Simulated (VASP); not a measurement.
**W: one change and its effect**

System: W (1 atom in the cell).
Method of the first run: Kohn-Sham DFT of a periodic cell, LDA, VASP PAW LDA potentials, recommended, no spin polarisation (VASP 6.6.1).

The structure derives from an entry of the Crystallography Open Database. 

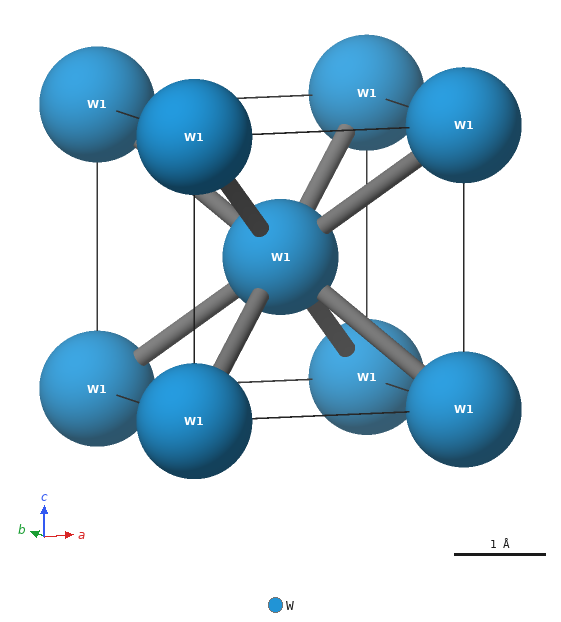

Figure 1. The structure as given in the input (ball-and-stick view of the cell 2 times as large as that of the calculation, set on its symmetry axes, seen slightly off an axis; atoms are numbered from 1 in the order of the input). Near neighbours in the crystal (not all of them lie inside the picture): W has 8 W at 2.74 Å.

### INCAR, the first run
```
PREC     = Accurate       # precision mode
ENCUT    = 520            # plane-wave cutoff, eV
EDIFF    = 1E-6           # SCF threshold, eV
ISMEAR   = -1             # smearing method
SIGMA    = 0.01           # smearing width, eV
LREAL    = F              # projectors in reciprocal space
LASPH    = T              # aspherical terms in the spheres
NELM     = 60             # most SCF steps
ALGO     = Normal         # electronic algorithm
ISIF     = 2              # what is computed and relaxed
LWAVE    = F              # write WAVECAR
LCHARG   = F              # write CHGCAR
```

### KPOINTS, the first run
```
Automatic mesh
0
Gamma
  12 12 12
```

### POSCAR, the first run
```
W
1.0
   -1.5823450000      1.5823450000      1.5823450000
    1.5823450000     -1.5823450000      1.5823450000
    1.5823450000      1.5823450000     -1.5823450000
W
1
Direct
    0.0000000000      0.0000000000      0.0000000000
```

Command:
```bash
cat potpaw_LDA.64/W_sv/POTCAR > POTCAR
mpirun -np 1 vasp_std > vasp.out
```

Hardware: 1 thread of Intel Xeon (Sapphire Rapids), 176 GiB of memory available, shared host.

### OSZICAR and lines of OUTCAR (the first run)
```
N       E                     dE             d eps       ncg     rms          rms(c)
DAV:   1     0.759720938077E+02    0.75972E+02   -0.79552E+03  1584   0.145E+03
DAV:   2    -0.132674916906E+02   -0.89240E+02   -0.86161E+02  1683   0.333E+02
DAV:   3    -0.147799241588E+02   -0.15124E+01   -0.15000E+01  1802   0.430E+01
DAV:   4    -0.147881078160E+02   -0.81837E-02   -0.81831E-02  1698   0.337E+00
DAV:   5    -0.147881692242E+02   -0.61408E-04   -0.61408E-04  1809   0.304E-01    0.211E+01
DAV:   6    -0.142432077457E+02    0.54496E+00   -0.61380E-01  1677   0.100E+01    0.827E+00
DAV:   7    -0.141017137833E+02    0.14149E+00   -0.30521E-01  1728   0.655E+00    0.602E-01
DAV:   8    -0.140969984909E+02    0.47153E-02   -0.49786E-03  1605   0.112E+00    0.195E-01
DAV:   9    -0.140964651883E+02    0.53330E-03   -0.30948E-04  1826   0.206E-01    0.351E-02
DAV:  10    -0.140964661071E+02   -0.91878E-06   -0.10361E-05  1698   0.464E-02    0.986E-04
DAV:  11    -0.140964661247E+02   -0.17541E-07   -0.84003E-08   903   0.413E-03
   1 F= -.14096466E+02 E0= -.14096310E+02  d E =-.311434E-03
[... from OUTCAR:]
  free energy    TOTEN  =       -14.09646612 eV
  energy without entropy =      -14.09615469  energy(sigma->0) =      -14.09631041
 E-fermi :  11.2810     XC(G=0): -13.8288     alpha+bet :-18.2224
  free  energy   TOTEN  =       -14.0964661247 eV
  energy  without entropy=      -14.0961546903  energy(sigma->0) =      -14.09631041
```

For the second run the input was changed thus:
```diff
-SIGMA    = 0.01           # smearing width, eV
+SIGMA    = 0.15           # smearing width, eV
```

Predict how the results change.

The energy of the second run (smearing taken to zero) is 1.9 meV per atom lower, which measures how much it depends on this numerical setting. The pressure goes from −7.44 to −7.20 GPa. The number of SCF iterations is the same.

### OSZICAR and lines of OUTCAR (the second run)
```
N       E                     dE             d eps       ncg     rms          rms(c)
DAV:   1     0.759542406822E+02    0.75954E+02   -0.79552E+03  1584   0.145E+03
DAV:   2    -0.132788663297E+02   -0.89233E+02   -0.86163E+02  1683   0.333E+02
DAV:   3    -0.147933005488E+02   -0.15144E+01   -0.15008E+01  1802   0.430E+01
DAV:   4    -0.148015001791E+02   -0.81996E-02   -0.81990E-02  1698   0.337E+00
DAV:   5    -0.148015616203E+02   -0.61441E-04   -0.61440E-04  1809   0.304E-01    0.211E+01
DAV:   6    -0.142594340684E+02    0.54213E+00   -0.61282E-01  1677   0.100E+01    0.826E+00
DAV:   7    -0.141224315248E+02    0.13700E+00   -0.29329E-01  1731   0.641E+00    0.551E-01
DAV:   8    -0.141169539799E+02    0.54775E-02   -0.43074E-03  1614   0.104E+00    0.749E-02
DAV:   9    -0.141168654602E+02    0.88520E-04   -0.11372E-04  1820   0.126E-01    0.407E-02
DAV:  10    -0.141168675953E+02   -0.21351E-05   -0.78259E-06  1695   0.401E-02    0.576E-03
DAV:  11    -0.141168675590E+02    0.36348E-07   -0.20869E-07   885   0.556E-03
   1 F= -.14116868E+02 E0= -.14098248E+02  d E =-.372393E-01
[... from OUTCAR:]
  free energy    TOTEN  =       -14.11686756 eV
  energy without entropy =      -14.07962830  energy(sigma->0) =      -14.09824793
 E-fermi :  11.2672     XC(G=0): -13.8298     alpha+bet :-18.2224
  free  energy   TOTEN  =       -14.1168675590 eV
  energy  without entropy=      -14.0796282979  energy(sigma->0) =      -14.09824793
```

### The two runs side by side

| quantity | the first run | the second run |
| --- | --- | --- |
| outcome | converged | converged |
| free energy per atom (eV) | −14.0965 | −14.1169 |
| energy per atom, smearing taken to zero (eV) | −14.0963 | −14.0982 |
| gap on the mesh (eV) | 0.00 | 0.00 |
| pressure (GPa) | −7.44 | −7.20 |
| largest force (eV/Å) | 0.000 | 0.000 |
| SCF iterations | 11 | 11 |
| irreducible k-points | 72 | 72 |
| plane waves at Γ | 438 | 438 |

For both runs: Spin–orbit coupling is left out, which matters for W. For the first run: The cell is under a tension of 7.4 GPa at this level, so it is not at its volume of zero pressure. For the second run: The settings depart from the standard set-up of this series, which can bear on the numbers.

Of two timed runs behind this (LDA single point), the shorter took 5.8 s of wall time and the longer 5.9 s, on one MPI rank of Intel Xeon Platinum 8488C (Sapphire Rapids). The machines were shared, so the times are rough.
